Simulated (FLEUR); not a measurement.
**Energy of Sr$_{3}$SnO along an even scaling of the cell**

System: Sr$_{3}$SnO (Pm-3m, 5 atoms in the cell).
Method: Kohn-Sham DFT of a periodic cell, Wigner, all-electron, no spin polarisation (FLEUR MaX-R8.1 (later development tree)).

The 5 runs differ only in the geometry, by an even scaling of the cell at fixed fractional positions. The structure derives from an entry of the Crystallography Open Database.

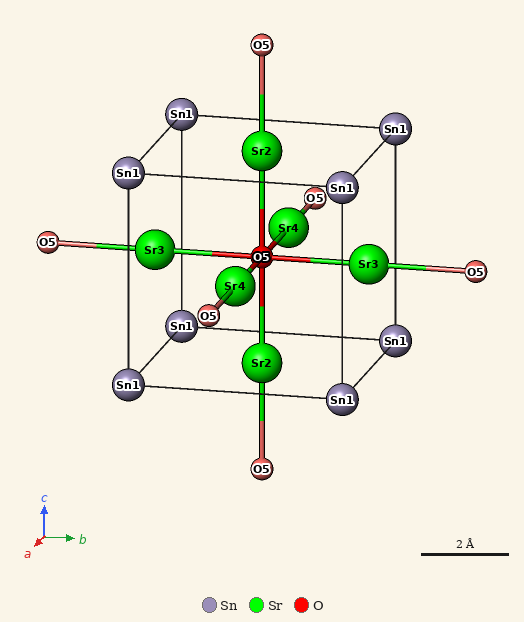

Figure 1. The structure of run 3 (ball-and-stick view of the cell of the calculation, seen slightly off an axis; neighbours outside the cell are drawn fainter; atoms are numbered from 1 in the order of the input).

**Input of run 3**
```
<?xml version="1.0" encoding="UTF-8" standalone="no"?>
<fleurInput fleurInputVersion="0.39">
   <comment>
      Sr3SnO                                                                                              
   </comment>
   <calculationSetup>
      <cutoffs Kmax="4.1" Gmax="12.7" GmaxXC="12.7" numbands="0"/>
      <scfLoop itmax="60" minDistance="0.00001" maxIterBroyd="15" imix="Anderson" alpha="0.05" precondParam="0.0" spinf="2.0" sdNocoIR="T"/>
      <coreElectrons ctail="T" frcor="F" kcrel="0" coretail_lmax="0"/>
      <xcFunctional name="wign" relativisticCorrections="F"/>
      <magnetism jspins="1"/>
      <soc l_soc="F" theta="0.0" phi="0.0" spav="F"/>
      <expertModes spex="0" secvar="F"/>
      <geometryOptimization l_f="F" forcealpha="1.0" forcemix="BFGS" epsdisp="0.00001" epsforce="0.00001"/>
      <ldaU l_linMix="F" mixParam="0.05" spinf="1.0"/>
   </calculationSetup>
   <cell>
      <bzIntegration valenceElectrons="58.0" mode="hist" fermiSmearingEnergy="0.00183747">
         <kPointListSelection listName="default-1"/>
         <!-- k-points included here -->
         <xi:include xmlns:xi="http://www.w3.org/2001/XInclude" href="kpts.xml"> </xi:include>
      </bzIntegration>
      <!-- symmetry operations included here -->
      <xi:include xmlns:xi="http://www.w3.org/2001/XInclude" href="sym.xml"> </xi:include>
      <bulkLattice scale="1.0000000000">
         <bravaisMatrix>
            <row-1>    9.6753977579520001     0.0000000000000000     0.0000000000000000</row-1>
            <row-2>    0.0000000000000000     9.6753977579520001     0.0000000000000000</row-2>
            <row-3>    0.0000000000000000     0.0000000000000000     9.6753977579520001</row-3>
         </bravaisMatrix>
      </bulkLattice>
   </cell>
   <atomSpecies>
      <species name="Tin (Sn)" element="Sn" atomicNumber="50">
         <mtSphere radius="2.66" gridPoints="879" logIncrement="0.015"/>
         <atomicCutoffs lmax="11" lnonsphr="8"/>
         <electronConfig flipSpins="F">
            <coreConfig>(1s1/2) (2s1/2) (2p1/2) (2p3/2) (3s1/2) (3p1/2) (3p3/2) (3d3/2) (3d5/2)</coreConfig>
            <valenceConfig>(4s1/2) (4p1/2) (4p3/2) (5s1/2) (4d3/2) (4d5/2) (5p1/2) (5p3/2)</valenceConfig>
            <stateOccupation state="(5p1/2)" spinUp="0.333333" spinDown="0.333333"/>
            <stateOccupation state="(5p3/2)" spinUp="0.666667" spinDown="0.666667"/>
         </electronConfig>
         <energyParameters s="5" p="5" d="4" f="4"/>
         <lo type="SCLO" l="0" n="4" eDeriv="0"/>
         <lo type="SCLO" l="1" n="4" eDeriv="0"/>
         <lo type="SCLO" l="1" n="4" eDeriv="1"/>
         <lo type="SCLO" l="2" n="4" eDeriv="2"/>
         <lo type="SCLO" l="3" n="4" eDeriv="2"/>
      </species>
      <species name="Strontium (Sr)" element="Sr" atomicNumber="38">
         <mtSphere radius="2.4" gridPoints="817" logIncrement="0.015"/>
         <atomicCutoffs lmax="10" lnonsphr="8"/>
         <electronConfig flipSpins="F">
            <coreConfig>(1s1/2) (2s1/2) (2p1/2) (2p3/2) (3s1/2) (3p1/2) (3p3/2) (3d3/2) (3d5/2)</coreConfig>
            <valenceConfig>(4s1/2) (4p1/2) (4p3/2) (5s1/2)</valenceConfig>
         </electronConfig>
         <energyParameters s="5" p="4" d="4" f="4"/>
         <lo type="SCLO" l="0" n="4" eDeriv="0"/>
         <lo type="HELO" l="1" n="5" eDeriv="0"/>
         <lo type="HELO" l="1" n="5" eDeriv="1"/>
         <lo type="SCLO" l="2" n="4" eDeriv="2"/>
         <lo type="SCLO" l="3" n="4" eDeriv="2"/>
      </species>
      <species name="Oxygen (O)" element="O" atomicNumber="8">
         <mtSphere radius="1.95" gridPoints="665" logIncrement="0.016"/>
         <atomicCutoffs lmax="8" lnonsphr="6"/>
         <electronConfig flipSpins="F">
            <coreConfig>(1s1/2)</coreConfig>
            <valenceConfig>(2s1/2) (2p1/2) (2p3/2)</valenceConfig>
            <stateOccupation state="(2p1/2)" spinUp="0.666667" spinDown="0.666667"/>
            <stateOccupation state="(2p3/2)" spinUp="1.333333" spinDown="1.333333"/>
         </electronConfig>
         <energyParameters s="2" p="2" d="3" f="4"/>
         <lo type="SCLO" l="0" n="2" eDeriv="2"/>
         <lo type="SCLO" l="1" n="2" eDeriv="2"/>
         <lo type="SCLO" l="2" n="3" eDeriv="2"/>
      </species>
   </atomSpecies>
   <atomGroups>
      <atomGroup species="Tin (Sn)">
         <relPos label="                   1">.0000000000 .0000000000 .0000000000</relPos>
         <force calculate="T" relaxXYZ="TTT"/>
      </atomGroup>
      <atomGroup species="Strontium (Sr)">
         <relPos label="                   2">1.000/2.000 1.000/2.000 .0000000000</relPos>
         <relPos label="                   3">1.000/2.000 .0000000000 1.000/2.000</relPos>
         <relPos label="                   4">.0000000000 1.000/2.000 1.000/2.000</relPos>
         <force calculate="T" relaxXYZ="TTT"/>
      </atomGroup>
      <atomGroup species="Oxygen (O)">
         <relPos label="                   5">1.000/2.000 1.000/2.000 1.000/2.000</relPos>
         <force calculate="T" relaxXYZ="TTT"/>
      </atomGroup>
   </atomGroups>
   <output dos="F" band="F" slice="F">
      <checks vchk="F" cdinf="F"/>
      <bandDOS minEnergy="-.5*Htr" maxEnergy="0.5*Htr" sigma="0.015" storeEVData="T"/>
      <vacuumDOS vacdos="F" integ="F" star="F" nstars="0" locx1="0.0" locy1="0.0" locx2="0.0" locy2="0.0" nstm="0" tworkf="0.0"/>
      <unfoldingBand unfoldBand="F" supercellX="1" supercellY="1" supercellZ="1"/>
      <plotting iplot="0" polar="F">
         <plot TwoD="T" vec1="  1.0  0.0  0.0" vec2="  0.0  1.0  0.0" vec3="  0.0  0.0  1.0" zero="  0.0  0.0  0.0" file="plot"/>
      </plotting>
      <chargeDensitySlicing numkpt="0" minEigenval="0.0" maxEigenval="0.0" nnne="0" pallst="F"/>
      <specialOutput eonly="F"/>
      <moessbauerParams electricFieldGradient="T" isomerShift="T" coreHyperfine="T" valenceHyperfine="T"/>
      <magneticCircularDichroism mcd="F" energyLo="-10.0" energyUp="0.0"/>
   </output>
  <!-- We include the file relax.xml here to enable relaxations (see documentation) -->
  <xi:include xmlns:xi="http://www.w3.org/2001/XInclude" href="relax.xml"> <xi:fallback/> </xi:include>
</fleurInput>
```

Command:
```bash
inpgen -f crystal.txt -profile fastHighL; fleur_MPI
```

Run 2 has the same physical settings and fractional positions; its lattice vectors (Å) are:
```
   5.050802    0.000000    0.000000
   0.000000    5.050802    0.000000
   0.000000    0.000000    5.050802
```

**Results, with one run withheld**

| run | volume per atom (Å³) | free energy per atom, from the lowest run given (meV) |
| --- | --- | --- |
| 1 | 25.233 | 6.21 |
| 2 | 25.770 | ? |
| 3 | 26.844 | 0.00 |
| 4 | 27.917 | 11.89 |
| 5 | 28.454 | 21.68 |

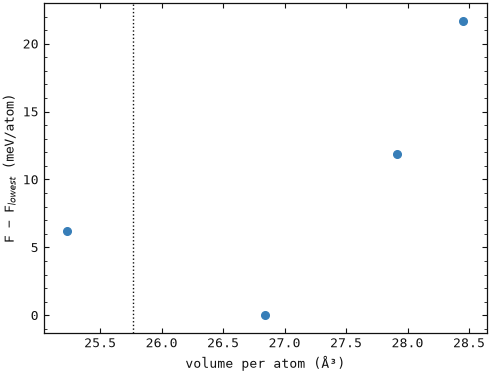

Figure 2. Free energy per atom of the runs given; the dotted line marks run 2.

Fit the runs given and predict run 2.

A quadratic polynomial in V^(−2/3) (the Birch–Murnaghan form), fitted to the 4 runs given, misses them by at most 0.03 meV per atom. With x = V^(−2/3) − 0.11093 Å⁻², it reads F = 1.5374 − 2931.6 x + 7.178e+05 x² (meV per atom). At run 2 it gives 0.49 meV per atom, and the run itself gives 0.46. The fit has its minimum at 26.336 Å³ per atom, where V d²F/dV² gives 49.5 GPa: the bulk modulus at this level, since symmetry fixes the shape and the positions.

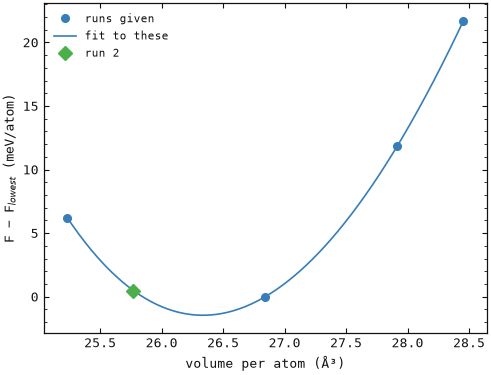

Figure 3. The fit and the withheld run.

**Output (run 2)**
```
Welcome to FLEUR        (www.flapw.de)
      MaX-Release 8.1          (www.max-centre.eu)

 ========== k-point set info ==========
 Selected k-point list: default-1
 k-point list type: mesh
 5 x 5 x 5
 Number of k points: 10

 ------------Calculation Setup---------------------------
 Number of MPI-tasks      :            1
 Number of PE/node        :            1
 Number of OMP-threads    :            1
 Most efficient MPI parallelization for:
           1           2           5          10
 Additional eigenvalue parallelization possible
 Number of basis functions:         1196
 Approximate size of matrices (H+S) per k-point:         0.021 GB
 --------------------------------------------------------

 Iteration:     1   Distance:      11.61328680 me/bohr^3

 Iteration:     2   Distance:       9.63832894 me/bohr^3

 Iteration:     3   Distance:       3.65606737 me/bohr^3

 Iteration:     4   Distance:       5.42041297 me/bohr^3

 Iteration:     5   Distance:       0.64373915 me/bohr^3

 Iteration:     6   Distance:       0.53128393 me/bohr^3

 Iteration:     7   Distance:       0.50984304 me/bohr^3

 Iteration:     8   Distance:       0.17776609 me/bohr^3

 Iteration:     9   Distance:       0.14036146 me/bohr^3

 Iteration:    10   Distance:       0.01535564 me/bohr^3

 Iteration:    11   Distance:       0.01932326 me/bohr^3

 Iteration:    12   Distance:       0.00480560 me/bohr^3

 Iteration:    13   Distance:       0.00132776 me/bohr^3

 Iteration:    14   Distance:       0.00120455 me/bohr^3

 Iteration:    15   Distance:       0.00006679 me/bohr^3

 Iteration:    16   Distance:       0.00006021 me/bohr^3

 Iteration:    17   Distance:       0.00003317 me/bohr^3

 Iteration:    18   Distance:       0.00001018 me/bohr^3

 Iteration:    19   Distance:       0.00000550 me/bohr^3

 ********************************************************************
 Run finished successfully
 Stop message:
   all done
 ********************************************************************
```

Run times: 5 timed runs behind this (Wigner equation of state; inputs of 5 atoms) took 2.1 to 2.8 min of wall time each (median 2.5 min), on one thread of Arm Neoverse V1. The hosts were shared with other jobs.
